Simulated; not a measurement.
## Nb3Au: 6 runs along one coordinate

System: Nb3Au (Pm-3n, 8 atoms in the cell).
Method: Kohn-Sham DFT of a periodic cell, r2SCAN, built-in PAW, no spin polarisation.

The 6 runs differ only in the geometry, by an even scaling of the cell at fixed fractional positions. The structure derives from an entry of the Crystallography Open Database.

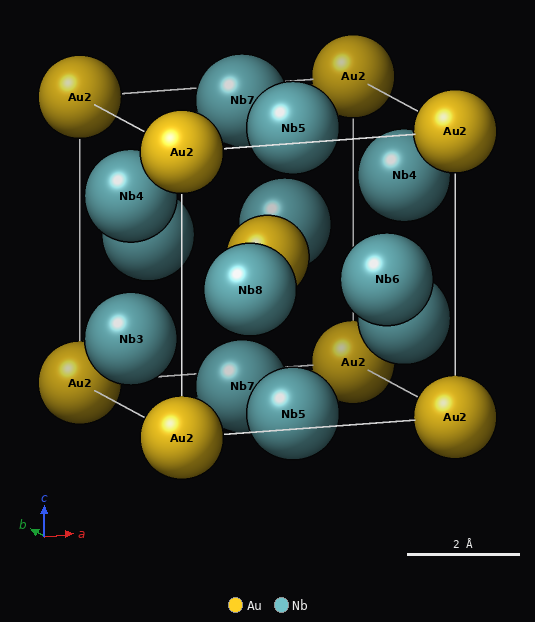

Figure 1. The structure of run 4 (spheres-only view of the cell of the calculation, seen slightly off an axis; atoms are numbered from 1 in the order of the input). An atom can appear more than once, as a periodic image.

## Input of run 4
```yaml
crystal:
  lattice:
    - [5.215, 0.0, 0.0]
    - [0.0, 5.215, 0.0]
    - [0.0, 0.0, 5.215]
  atoms:
    - { symbol: Au, position: [0.5, 0.5, 0.5] }
    - { symbol: Au, position: [0.0, 0.0, 0.0] }
    - { symbol: Nb, position: [0.0, 0.5, 0.25] }
    - { symbol: Nb, position: [0.0, 0.5, 0.75] }
    - { symbol: Nb, position: [0.5, 0.25, 0.0] }
    - { symbol: Nb, position: [0.75, 0.0, 0.5] }
    - { symbol: Nb, position: [0.5, 0.75, 0.0] }
    - { symbol: Nb, position: [0.25, 0.0, 0.5] }
hamiltonian:
  xc: r2scan
  pseudopotentials: { kind: paw }
kpoints:
  mp_grid: { grid: [5, 5, 5] }
scf:
  occupations: { method: fermi_dirac, width: 0.05 }
output:
  forces: true
  stress: true
  eigenvalues: true
```

Command:
```bash
dft run input.yaml --threads 4 --pin off --max-ram 11264MiB --backend cpu --events-out ev --progress --plain --runs-dir out
```

Run 2 differs from it as follows:
```diff
-    - [5.215, 0.0, 0.0]
-    - [0.0, 5.215, 0.0]
-    - [0.0, 0.0, 5.215]
+    - [5.1445183871, 0.0, 0.0]
+    - [0.0, 5.1445183871, 0.0]
+    - [0.0, 0.0, 5.1445183871]
```

## Results, with one run withheld

| run | volume per atom (Å³) | free energy per atom, from the lowest run given (meV) | pressure (GPa) |
| --- | --- | --- | --- |
| 1 | 16.665 | 47.38 | 14.34 |
| 2 | 17.019 | ? | ? |
| 3 | 17.374 | 5.89 | 4.74 |
| 4 | 17.729 | 0.00 | 0.66 |
| 5 | 18.438 | 13.10 | −6.33 |
| 6 | 18.792 | 30.46 | −9.32 |

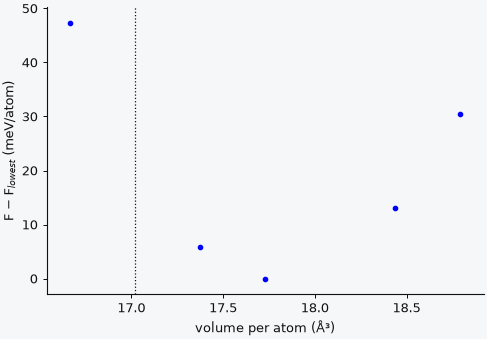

Figure 2. Free energy per atom of the runs given; the dotted line marks run 2.

Fit the runs given and predict run 2.

A cubic polynomial in V^(−2/3) (the Birch–Murnaghan form), fitted to the 5 runs given, misses them by at most 0.01 meV per atom. With x = V^(−2/3) − 0.14684 Å⁻², it reads F = −0.12108 + 213.7 x + 1.1083e+06 x² + 1.021e+06 x³ (meV per atom). At run 2 it gives 21.36 meV per atom, and the run itself gives 21.34. The slope of the fit gives a pressure −dF/dV of 9.30 GPa there, and the run prints 9.28 GPa. The fit has its minimum at 17.789 Å³ per atom, where V d²F/dV² gives 191 GPa: the bulk modulus at this level, since symmetry fixes the shape and the positions.

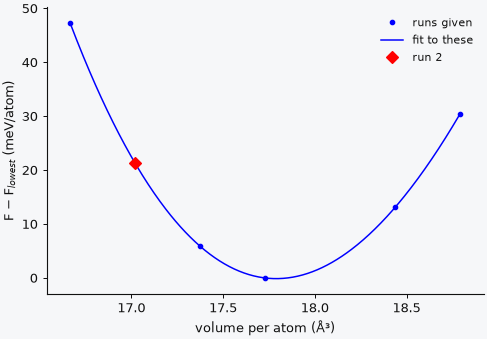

Figure 3. The fit and the withheld run.

## Output, shortened to warnings, some set-up lines, iterations and results (run 2)
```
Basis set: ecut = 500 eV, 3407 PW (Γ), exchange–correlation on 160×160×160 points (64 copies of the dense FFT grid, shifted against one another)
Symmetry: 48 space group operations
k-points: 10 of 125
Initial density: superposition of atomic densities (neutral atoms: chi_scale 0, normalization atom), corrected by the library's trained network
[...]
SCF iter   1: F=—  HF=-53709.577977 eV  |F-HF|=—  |Δ(HF+E_count)|=         —  Δρ=1.05e-2  dr2=1.45e-1  dr2_τ=1.38e-1  ethr=1.77e-3  ⟨swp⟩=5.0  Hψ=2233  notcnv=0  defer=14
SCF iter   2: F=—  HF=-53709.602218 eV  |F-HF|=—  |Δ(HF+E_count)|=   2.42e-2  Δρ=4.84e-3  dr2=1.73e-2  dr2_τ=4.19e-3  ethr=1.25e-4  ⟨swp⟩=2.0  Hψ=1151  notcnv=0  defer=29
SCF iter   3: F=—  HF=-53709.605061 eV  |F-HF|=—  |Δ(HF+E_count)|=   2.84e-3  Δρ=1.93e-3  dr2=2.35e-3  dr2_τ=2.24e-4  ethr=1.49e-5  ⟨swp⟩=2.4  Hψ=974  notcnv=0  defer=29
SCF iter   4: F=—  HF=-53709.606356 eV  |F-HF|=—  |Δ(HF+E_count)|=   1.30e-3  Δρ=3.86e-4  dr2=1.41e-4  dr2_τ=6.42e-6  ethr=2.03e-6  ⟨swp⟩=2.3  Hψ=1152  notcnv=0  defer=29
SCF iter   5: F=—  HF=-53709.606461 eV  |F-HF|=—  |Δ(HF+E_count)|=   1.05e-4  Δρ=9.21e-5  dr2=8.64e-6  dr2_τ=9.70e-7  ethr=1.21e-7  ⟨swp⟩=2.1  Hψ=1037  notcnv=0  defer=29
SCF iter   6: F=—  HF=-53709.606449 eV  |F-HF|=—  |Δ(HF+E_count)|=   1.25e-5  Δρ=1.65e-5  dr2=2.89e-7  dr2_τ=1.82e-8  ethr=7.45e-9  ⟨swp⟩=2.0  Hψ=927  notcnv=0  defer=29
SCF iter   7: F=-53709.606449 eV  HF=-53709.606449 eV  |F-HF|=1.01e-8  |Δ(HF+E_count)|=   1.63e-7  Δρ=4.72e-6  dr2=3.22e-8  dr2_τ=2.01e-9  ethr=8.62e-11  ⟨swp⟩=8.9  Hψ=2509  …
SCF 1 converged in 7 iterations: F = -53709.606449 eV  dr2 = 3.22e-8
SCF converged after 7 iterations
Free energy (F): -53709.606449 eV
Harris-Foulkes:  -53709.606449 eV  (|F-HF|=1.01e-8)
Internal energy: -53709.488651 eV  (E = F + TS)
E sigma→0 (E₀):  -53709.547550 eV
Entropy (-TS):   -0.117798 eV (-14.725 meV/atom)
Fermi energy:    19.871482 eV
--- Per-component energies (eV) ---
  E_band       = -871.435238
  E_kinetic    = 3582.057465
  E_local      = -7793.585766  (includes V_loc(G=0)·N_el)
  E_nonlocal   = 858.099056
  E_hartree    = 2893.326308
  E_xc         = -1462.098821
  E_vxc        = -2046.361259  (∫ρ·V_xc dr)
  E_paw        = -37997.557359  (= ΣΔE_a)
  E_vpaw       = -1390.719226  (= ΣTr[D̂ρ^β])
  E_aug_tail   = 0.001484  (compensation charges beyond the density's cutoff)
  E_vtau       = 132.413221  (kinetic-family band-sum trace: ∫τ·v_τ [+ j·A + Jᵃ·Aᵃ] dr)
  E_ewald      = -13788.223785
  E_core_change = -1.507232  (= ΣΔE_core)
  E_smearing   = -0.117798  (= −TS)
  E_closure    = -0.000000  (closes the sum)
  Σ components = -53709.606449   (vs F -53709.606449, Δ=0.00e0)
--- Forces (eV/Å), atoms counted from 1 ---
  atom   1  Au     0.00000000     0.00000000     0.00000000
  atom   2  Au     0.00000000    -0.00000000     0.00000000
  atom   3  Nb     0.00000000    -0.00000000     0.00000000
  atom   4  Nb     0.00000000    -0.00000000     0.00000000
  atom   5  Nb    -0.00000000     0.00000000     0.00000000
  atom   6  Nb    -0.00000000     0.00000000    -0.00000000
  atom   7  Nb     0.00000000    -0.00000000     0.00000000
  atom   8  Nb     0.00000000    -0.00000000     0.00000000
  max |Σ_I F_I| component: 2.83e-17 eV/Å
--- Stress (GPa, compression-positive) ---
        9.284472      -0.000000       0.000000
       -0.000000       9.284472       0.000000
        0.000000       0.000000       9.284472
  P = ⅓ Tr σ = 9.2845 GPa (92.845 kbar)
```

Notes: Spin–orbit coupling is left out, which matters for Au.

Timing: 6 timed runs behind this (r2SCAN single point; inputs of 8 atoms) needed 4.3 to 5.8 s of wall time each (median 4.8 s), on 4 threads of Arm Neoverse V1. The hosts were shared, so the times are rough. The program was a development build.
